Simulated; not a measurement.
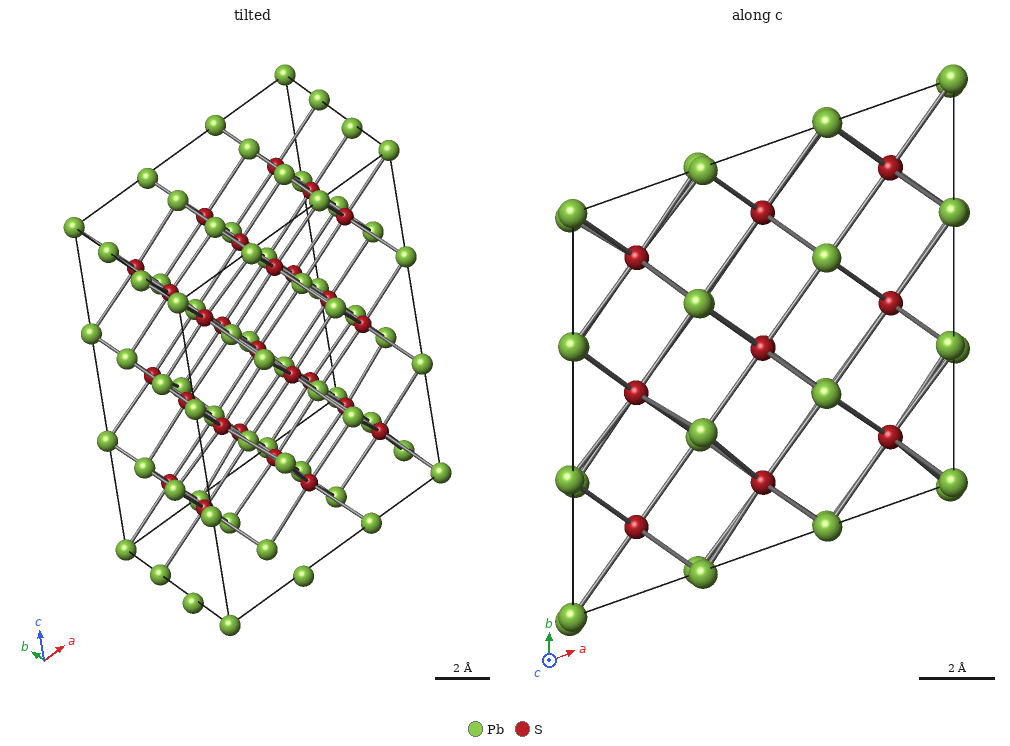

Drawn in the ball-and-stick manner and seen slightly off an axis and along the c axis. The edges of the simulation cell are marked.

The composition is Pb$_{27}$S$_{26}$.

Q: To which atoms is each S bonded?

A: Each S has six Pb in a distorted octahedral arrangement at about 2.8 to 3.0 Å.

Q: Does the bonding give isolated units, chains, sheets or a framework?

A: The bonds build a three-dimensional framework.

Its origin is a measured structure from the Crystallography Open Database, repeated into a supercell with a point defect put in. The atoms were relaxed in a fixed cell with DFT, PBE, plane-wave PAW, scalar-relativistic.

The run behind this (53 atoms in its input) took 5.5 min on 4 threads of Arm Neoverse V1, with a peak memory of 6.6 GiB. The host was shared, and the program was a development build.
